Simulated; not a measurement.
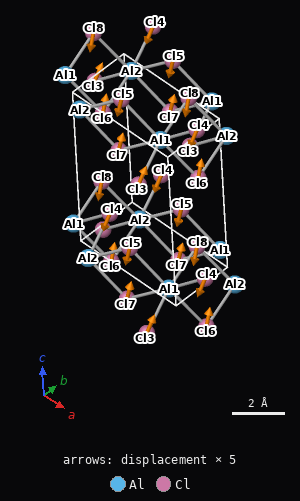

This is a relaxation of a crystal of AlCl3 (set up in C2/m). The starting structure is drawn; orange arrows show the displacements (the part carried along by the change of the cell is left out), magnified 5 times.

The picture is a ball-and-stick view of the cell of the calculation, seen slightly off an axis.

Theory: DFT PBE, scalar-relativistic, plane waves, PAW.

Input
```yaml
crystal:
  lattice:
    - [2.9781042916, -5.1552724199, 0.0]
    - [2.9781042916, 5.1552724199, 0.0]
    - [-1.9167378987, 0.0, 5.9930800443]
  atoms:
    - { symbol: Al, position: [0.83339891, 0.16660109, 0.0] }
    - { symbol: Al, position: [0.16660109, 0.83339891, 0.0] }
    - { symbol: Cl, position: [0.7888121, 0.7888121, 0.77849366] }
    - { symbol: Cl, position: [0.2111879, 0.2111879, 0.22150634] }
    - { symbol: Cl, position: [0.57096181, 0.93030843, 0.22057693] }
    - { symbol: Cl, position: [0.06969157, 0.42903819, 0.77942307] }
    - { symbol: Cl, position: [0.42903819, 0.06969157, 0.77942307] }
    - { symbol: Cl, position: [0.93030843, 0.57096181, 0.22057693] }
basis:
  ecutwfc: 420
kpoints:
  mp_grid: { grid: [6, 6, 4] }
hamiltonian:
  xc: pbe
scf:
  occupations: { method: gaussian, width: 0.02 }
output:
  forces: true
  stress: true
  eigenvalues: true
relax:
  adjacent_minimum: "off"
  f_tol: 0.005
  max_steps: 80
  cell: { stress_tol: 0.05 }
```

Run as
```bash
dft run input.yaml --threads 4 --pin off --max-ram 10240MiB --backend cpu --events-out ev --progress --plain --runs-dir out
```

**Atoms of which element are displaced furthest, and by how much?**

Chlorine: up to 0.17 Å, against 0.00 Å for aluminium.

**What did the optimiser do to the structure, and how much energy did it gain?**

The energy falls by 9.9 meV per atom in 8 accepted moves (10 points after the start). Largest force component: 0.14 eV/Å at the start, 0.0025 eV/Å at the end. Pressure: 1.81 GPa at the start and 0.00 GPa at the end. The SCF was repeated twice at an unchanged geometry on a basis and grid sized afresh for the cell, which shifted the energy by 0.6 meV per atom at most. The largest moves relative to the cell, 0.17 Å, are those of Cl3 and Cl4. Cl4 goes along [−1 −1 −2]. Al stays in place. Cell: a = b 5.954 → 6.029 Å (+1.3 %), c 6.292 → 7.062 Å (+12.2 %), α 98.8° → 97.9°, β 98.8° → 97.9°. Volume +16.2 %. Some distances before and after: Al1–Cl7 2.325 → 2.345 Å, Al1–Cl3 2.325 → 2.345 Å. The space group stays C2/m (No. 12). Cost: 41 s on 4 threads of Arm Neoverse V2, with other jobs on the host, peak memory 0.7 GiB.

Limits of the set-up: without a dispersion correction the spacing of layers or molecules that only dispersion holds together is unreliable.
